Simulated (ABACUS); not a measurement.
# Energy of Hf along an even scaling of the cell

System: Hf (Im-3m, 1 atom in the cell).
Method: Kohn-Sham DFT of a periodic cell, PBE, PseudoDojo NC SR 0.5 PBE stringent, no spin polarisation (ABACUS 3.10.1).

The 7 runs differ only in the geometry, by an even scaling of the cell at fixed fractional positions. The structure derives from an entry of the Crystallography Open Database.

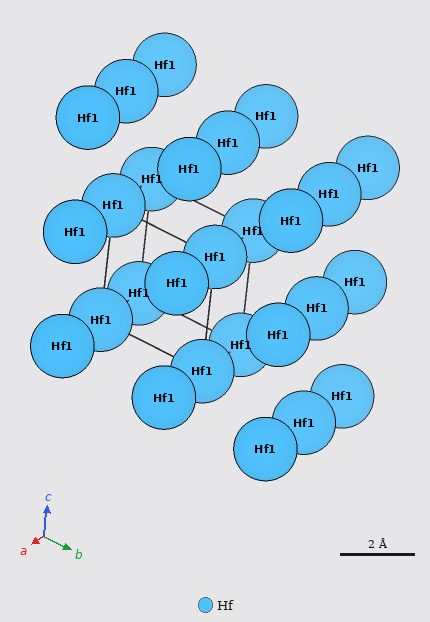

Figure 1. The structure of run 4 (spheres-only view of the cell of the calculation, repeated 2 × 2 × 2, seen slightly off an axis; atoms are numbered from 1 in the order of the input).

**Input of run 4**
```python
"""ABACUS run from a structure file: ASE reads it, the script writes STRU, KPT and INPUT."""
import re
import subprocess
from ase.io import read
from ase.units import Bohr

atoms = read("Hf.cif")
atoms = atoms[(-atoms.numbers).argsort(kind="stable")]  # ABACUS lists atoms element by element
pseudo = {'Hf': 'Hf.upf'}
orbital = {'Hf': 'Hf_confined-atom_8au_4s3p3d2f.orb'}
magmoms = None
kmesh = [9, 9, 9]
params = {
    'suffix': 'Hf',
    'calculation': 'scf',
    'basis_type': 'lcao',
    'pseudo_dir': './',
    'orbital_dir': './',
    'symmetry': 1,
    'dft_functional': 'pbe',
    'ecutwfc': 132,
    'pseudo_rcut': 10,
    'nspin': 1,
    'nbands': 17,
    'ks_solver': 'genelpa',
    'smearing_method': 'fd',
    'smearing_sigma': 0.00367493,
    'scf_thr': 1e-07,
    'scf_nmax': 100,
    'mixing_type': 'broyden',
    'mixing_beta': 0.7,
    'cal_force': 1,
    'cal_stress': 1,
    'out_mul': 1,
}

symbols = atoms.get_chemical_symbols()
elements = list(dict.fromkeys(symbols))
lines = ["ATOMIC_SPECIES"] + [f"{e} {atoms.get_masses()[symbols.index(e)]:.4f} {pseudo[e]}" for e in elements]
if orbital:
    lines += ["", "NUMERICAL_ORBITAL"] + [orbital[e] for e in elements]
lines += ["", "LATTICE_CONSTANT", f"{1 / Bohr:.10f}", "", "LATTICE_VECTORS"]
lines += [" ".join(f"{x:.10f}" for x in v) for v in atoms.cell]
lines += ["", "ATOMIC_POSITIONS", "Direct"]
for e in elements:
    lines += ["", e, "0.0", str(symbols.count(e))]
    for i, p in enumerate(atoms.get_scaled_positions(wrap=False)):
        if symbols[i] == e:
            mag = "" if magmoms is None else " mag " + " ".join(str(x) for x in (magmoms[i] if isinstance(magmoms[i], list) else [magmoms[i]]))
            lines.append(" ".join(f"{x:.10f}" for x in p) + " 1 1 1" + mag)
open("STRU", "w").write("\n".join(lines) + "\n")
open("KPT", "w").write("K_POINTS\n0\nGamma\n%d %d %d 0 0 0\n" % tuple(kmesh))
open("INPUT", "w").write("INPUT_PARAMETERS\n" + "".join(f"{k:<20s}{v}\n" for k, v in params.items()))

done = subprocess.run(['mpirun', '-np', '4', 'abacus'])
if done.returncode:
    raise SystemExit(done.returncode)
log = open("OUT.Hf/running_scf.log").read()
print("final energy (eV):", re.findall(r"FINAL_ETOT_IS (\S+)", log))
```

**File Hf.cif of run 4**
```
data_Hf
_cell_length_a 3.12635171
_cell_length_b 3.12635171
_cell_length_c 3.12635171
_cell_angle_alpha 109.47122063
_cell_angle_beta 109.47122063
_cell_angle_gamma 109.47122063
_space_group_name_H-M_alt 'P1'
_space_group_name_Hall 'P 1'
_space_group_IT_number 1
loop_
_space_group_symop_operation_xyz
'x,y,z'
loop_
_atom_site_label
_atom_site_type_symbol
_atom_site_symmetry_multiplicity
_atom_site_Wyckoff_symbol
_atom_site_fract_x
_atom_site_fract_y
_atom_site_fract_z
_atom_site_occupancy
Hf1 Hf 1 a 0.0000000000 0.0000000000 0.0000000000 1
```

**File INPUT of run 4**
```
INPUT_PARAMETERS
suffix              Hf
calculation         scf
basis_type          lcao
pseudo_dir          ./
orbital_dir         ./
symmetry            1
dft_functional      pbe
ecutwfc             132
pseudo_rcut         10
nspin               1
nbands              17
ks_solver           genelpa
smearing_method     fd
smearing_sigma      0.00367493
scf_thr             1e-07
scf_nmax            100
mixing_type         broyden
mixing_beta         0.7
cal_force           1
cal_stress          1
out_mul             1
```

**File STRU of run 4**
```
ATOMIC_SPECIES
Hf 178.4900 Hf.upf

NUMERICAL_ORBITAL
Hf_confined-atom_8au_4s3p3d2f.orb

LATTICE_CONSTANT
1.8897261258

LATTICE_VECTORS
3.1263517100 0.0000000000 0.0000000000
-1.0421172364 2.9475526594 0.0000000000
-1.0421172364 -1.4737763292 2.5526554823

ATOMIC_POSITIONS
Direct

Hf
0.0
1
0.0000000000 0.0000000000 0.0000000000 1 1 1
```

**File KPT of run 4**
```
K_POINTS
0
Gamma
9 9 9 0 0 0
```

Command:
```bash
OMP_NUM_THREADS=1 python run_abacus.py > log
```

Run 5 has the same physical settings and fractional positions; its lattice vectors (Å) are:
```
   3.147057    0.000000    0.000000
  -1.049019    2.967073    0.000000
  -1.049019   -1.483537    2.569561
```

**Results, with one run withheld**

```csv
run,volume per atom (Å³),"free energy per atom, from the lowest run given (meV)",pressure (GPa)
1,22.112,0.59,1.12
2,22.582,0.00,−0.71
3,23.052,4.53,−2.25
4,23.523,13.18,−4.05
5,23.993,?,?
6,24.464,48.30,−7.67
7,24.934,72.84,−8.91
```

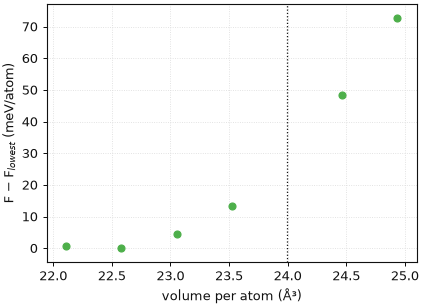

Figure 2. Free energy per atom of the runs given; the dotted line marks run 5.

Estimate the energy of run 5 from the others.

A cubic polynomial in V^(−2/3) (the Birch–Murnaghan form), fitted to the 6 runs given, misses them by at most 0.44 meV per atom. With x = V^(−2/3) − 0.12220 Å⁻², it reads F = 10.888 − 6543 x + 1.0343e+06 x² − 2.3176e+07 x³ (meV per atom). At run 5 it gives 28.18 meV per atom, and the run itself gives 28.78. The slope of the fit gives a pressure −dF/dV of −5.85 GPa there, and the run prints −5.99 GPa. The two needn't agree exactly: the fit is approximate, and the printed stress carries an error of its own. The fit has its minimum at 22.412 Å³ per atom, where V d²F/dV² gives 78.9 GPa: the bulk modulus at this level, since symmetry fixes the shape and the positions.

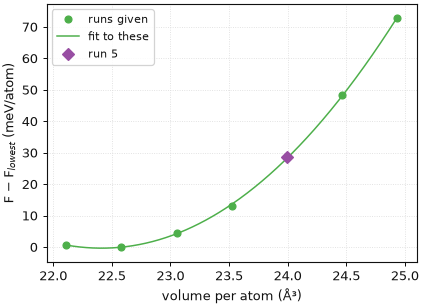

Figure 3. The fit and the withheld run.

**Some lines of the output (run 5)**
```
[...]
                             Volume (A^3) = 23.9934
 E_Fermi        1.2994951940         17.6805391622
 E_Fermi        1.2823111693         17.4467385114
 E_Fermi        1.2842566118         17.4732076152
 E_Fermi        1.2834131373         17.4617315556
 E_Fermi        1.2834100623         17.4616897182
 E_Fermi        1.2834072400         17.4616513186
 E_Fermi        1.2834077390         17.4616581083
 E_KS(sigma->0) -567.9520530767      -7727.3841126410
 E_Fermi        1.2834076650         17.4616571004
 final etot is -7727.3953289 eV
 EFERMI = 17.4616571 eV
 TOTAL-PRESSURE: -59.929098 KBAR
 !FINAL_ETOT_IS -7727.3953289389237398 eV
```

Notes: Points of doubt noted for this run: home made orbitals. Spin–orbit coupling is left out, which matters for Hf.

Run times: 7 timed runs behind this (PBE equation of state) needed 8 to 8.6 s of wall time each (median 8.3 s), on 4 MPI ranks of AMD EPYC 9R45 (Zen 5). The hosts were shared with other jobs, which can slow a run.
